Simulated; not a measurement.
A series of calculations on TiCo2

Part 1: One mode

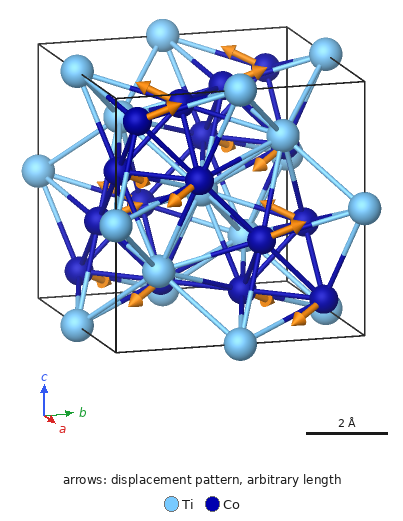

One vibrational mode of solid TiCo$_{2}$ at the zone centre. The orange arrows are the displacements of the atoms (eigenvector over the root of the mass), of arbitrary overall length and sign. A ball-and-stick model of the conventional cell (4 times the calculation's cell), seen slightly off an axis. Lengths and directions refer to the drawn axes.

The calculation used an electronic-structure code, DFT LDA, scalar-relativistic, plane waves, PAW. Settings: plane-wave cutoff 420 eV; k-point mesh 10 × 10 × 10; occupations fermi dirac; smearing width 0.15 eV; no spin polarisation.

The frequencies depend somewhat on the k-mesh and the smearing.

**What mode is this, and where does it lie in the spectrum?**

This is the E_u mode (doubly degenerate; one member of the set is drawn) at 26.2 meV, optical level 3 of 6, counted from below, silent by symmetry (neither infrared- nor Raman-active). The Ti atoms stay at rest; atoms of one kind move against one another, with no net shift of their sublattice.

Limits of the set-up: an element that often carries a moment was run without spin polarisation.

Part 2: One mode

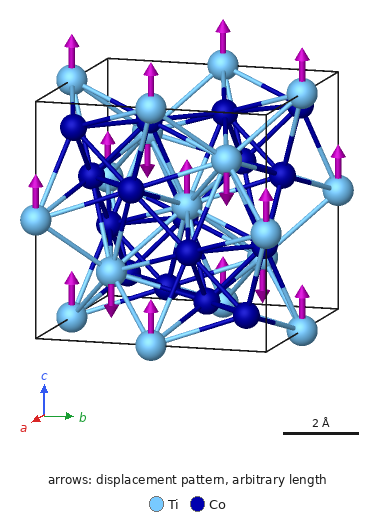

One vibrational mode of a crystal of TiCo2 at 0.98 times its rest volume at the zone centre. The purple arrows are the displacements of the atoms (eigenvector over the root of the mass), of arbitrary overall length and sign. A ball-and-stick model of the conventional cell (4 times the calculation's cell), seen slightly off an axis. Lengths and directions refer to the drawn axes.

All numbers below come from an electronic-structure code, DFT LDA, scalar-relativistic, plane waves, PAW.

Input file:
```yaml
crystal:
  lattice:
    - [0.0, 3.2256218286, 3.2256218286]
    - [3.2256218286, 0.0, 3.2256218286]
    - [3.2256218286, 3.2256218286, 0.0]
  atoms:
    - { symbol: Ti, position: [0.5, 0.5, 0.5] }
    - { symbol: Ti, position: [0.75, 0.75, 0.75] }
    - { symbol: Co, position: [0.125, 0.125, 0.125] }
    - { symbol: Co, position: [0.625, 0.125, 0.125] }
    - { symbol: Co, position: [0.125, 0.125, 0.625] }
    - { symbol: Co, position: [0.125, 0.625, 0.125] }
basis:
  ecutwfc: 420
kpoints:
  mp_grid: { grid: [10, 10, 10] }
hamiltonian:
  xc: lda
scf:
  occupations: { method: fermi_dirac, width: 0.15 }
output:
  eigenvalues: true
phonons:
  method: dfpt
  eigenvectors: true
```

Command:
```bash
dft run input.yaml --threads 2 --pin off --max-ram 6144MiB --backend cpu --events-out ev --progress --plain --runs-dir out
```

The frequencies depend somewhat on the k-mesh and the smearing.

**Describe the mode and give its frequency.**

This is the T₂g mode (triply degenerate; one member of the set is drawn) at 31.1 meV, optical level 4 of 6, counted from below (1 lower level is imaginary, so the structure is unstable), Raman-active by symmetry. The Co atoms stay at rest; atoms of one kind move against one another, with no net shift of their sublattice.

Limits of the set-up: an element that often carries a moment was run without spin polarisation.

Part 3: Softest mode

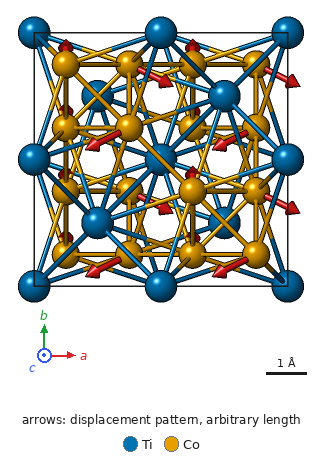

The lowest optical mode of solid TiCo₂ relaxed at 2 GPa, space group Fd-3m (No. 227), at the zone centre. Displacements are drawn as red arrows; their common scale and sign are arbitrary. The picture is a ball-and-stick view of the conventional cell (4 times the calculation's cell), seen along the c axis. Lengths and directions refer to the drawn axes.

Level of theory: DFT LDA, scalar-relativistic, plane waves, PAW.

Input file:
```yaml
crystal:
  lattice:
    - [0.0, 3.2388287247, 3.2388287247]
    - [3.2388287247, 0.0, 3.2388287247]
    - [3.2388287247, 3.2388287247, 0.0]
  atoms:
    - { symbol: Ti, position: [0.5, 0.5, 0.5] }
    - { symbol: Ti, position: [0.75, 0.75, 0.75] }
    - { symbol: Co, position: [0.125, 0.125, 0.125] }
    - { symbol: Co, position: [0.625, 0.125, 0.125] }
    - { symbol: Co, position: [0.125, 0.125, 0.625] }
    - { symbol: Co, position: [0.125, 0.625, 0.125] }
basis:
  ecutwfc: 420
kpoints:
  mp_grid: { grid: [10, 10, 10] }
hamiltonian:
  xc: lda
scf:
  occupations: { method: fermi_dirac, width: 0.15 }
output:
  eigenvalues: true
phonons:
  method: dfpt
  eigenvectors: true
```

Command:
```bash
dft run input.yaml --threads 2 --pin off --max-ram 6144MiB --backend cpu --events-out ev --progress --plain --runs-dir out
```

The frequencies depend somewhat on the k-mesh and the smearing.

**Is the structure stable against all modes at this point?**

No. This is the T₂u mode (triply degenerate; one member of the set is drawn) at 19i cm⁻¹, the lowest optical level, silent by symmetry (neither infrared- nor Raman-active). The Ti atoms stay at rest; atoms of one kind move against one another, with no net shift of their sublattice. The frequency is imaginary, so the structure is unstable against this distortion. Freezing in the drawn pattern lowers the space group from Fd-3m to Ima2 (No. 46).

Limits of the set-up: an element that often carries a moment was run without spin polarisation.

Timing: 3 timed runs behind this (LDA phonon) took 3.2 to 6.5 min of wall time each, on 2 threads of Intel Xeon at 2.5 GHz (Skylake/Cascade Lake) or virtual AMD Turin (Zen 5). The hosts were shared with other jobs. The program was a development build.
